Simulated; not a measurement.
Scan of the smearing width.
System: FeCo$_{3}$ (Pm-3m, 4 atoms in the cell).
Method: DFT PBEsol, scalar-relativistic, plane waves, PAW; cutoff 420 eV, 6×6×6 k-mesh, collinear spins, Gaussian smearing.
ΔE is the free energy less its value at the smallest setting, 0.01 eV.
Dashed lines or grey bands mark the tolerance: 1 meV/atom and 0.04 μB per cell.
On logarithmic panels, open markers lie below the reference value and filled ones above.
Values: 0.4 eV, 0.2 eV, 0.1 eV, 0.05 eV and 0.01 eV.

Q: How do the results converge (to 1 meV/atom, 0.1 GPa and 0.04 μB per cell)?

A: The free energy is within 1 meV/atom of the smallest setting's value from 0.05 eV down. It is off by 49 meV/atom at 0.4 eV, 13 meV/atom at 0.2 eV and 3.1 meV/atom at 0.1 eV (always below it). The pressure at the last setting but one, 0.05 eV, is still more than 0.1 GPa from the smallest setting's value, so the scan doesn't show it converged. It is −8.61 GPa at 0.4 eV, −7.53 GPa at 0.1 eV, −7.41 GPa at 0.05 eV and −7.11 GPa at 0.01 eV. The absolute moment ∫|m| at the last setting but one, 0.05 eV, is still more than 0.04 μB per cell from the smallest setting's value, so the scan doesn't show it converged. It is 7.61 μB per cell at 0.4 eV, 8.02 μB per cell at 0.1 eV, 8.05 μB per cell at 0.05 eV and 8.11 μB per cell at 0.01 eV. The free energy falls with the width because it holds the −TS term of the fractional occupations.

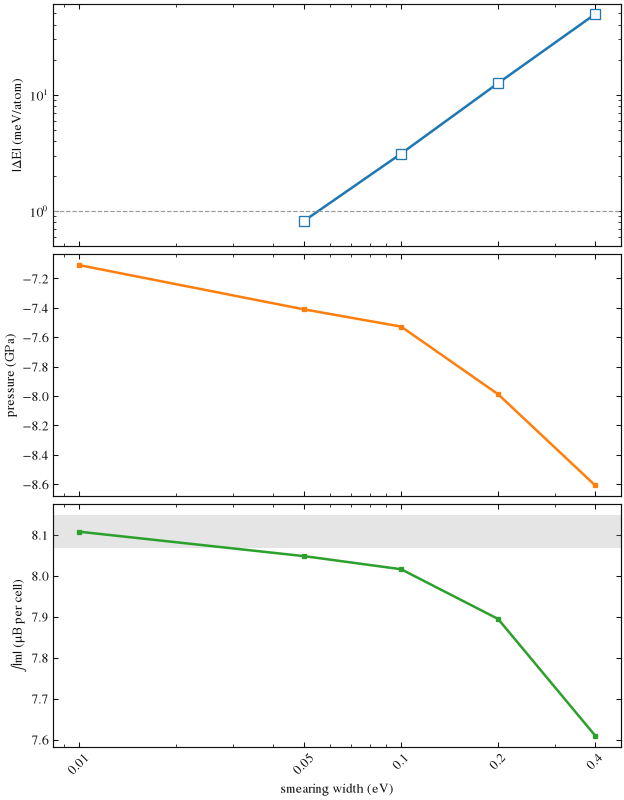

Cost: 5 timed runs behind this (PBEsol single point; inputs of 4 atoms) needed 4.8 to 5.5 s of wall time each (median 5 s), on one thread of Intel Xeon 6975P-C (Granite Rapids). Launch command: `dft run input.yaml --threads 1 --pin off --max-ram 2560MiB --backend cpu --events-out ev --progress --plain --runs-dir out`. The hosts were shared, and the program was a development build.
